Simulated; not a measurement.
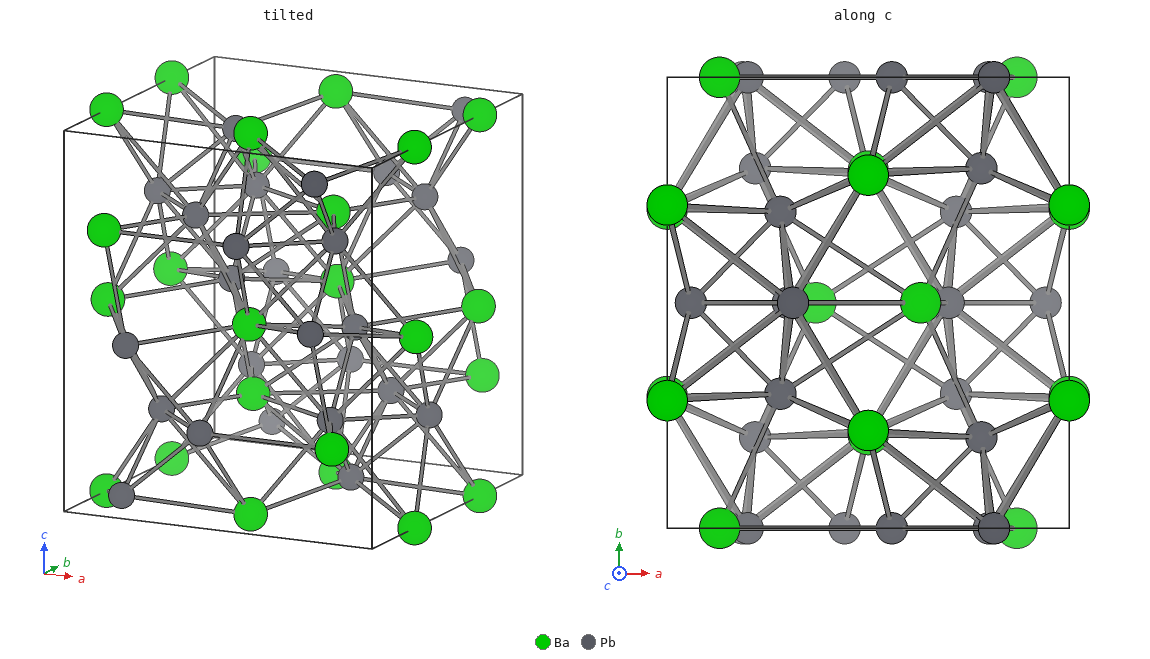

This ball-and-stick model is shown slightly off an axis and along the c axis. Lines trace the edges of the conventional unit cell.

- The stoichiometry is Ba3Pb5.
- The symmetry is that of C2/m (No. 12), on a base-centred monoclinic lattice.
- Content of the cell: 12 Ba, 20 Pb (Z = 4).
- The numbers of neighbours within bonding distance are Ba 9 to 10 (mean 9.7) and Pb 9.

Origin of the cell: a structure as deposited in the Crystallography Open Database. The cell was then strained or its atoms displaced on purpose. It went into a calculation with the program.

At this level of theory the cell isn't at rest (force components up to 0.6 eV/Å), so its distances can differ from those at equilibrium, the more so the softer the solid.

Run time: the PBE single point behind this (16 atoms in its input) took 37 s of wall time on 4 threads of Intel Xeon 6975P-C (Granite Rapids), with a peak memory of 3.4 GiB. The host was shared with other jobs. The program was a development build.
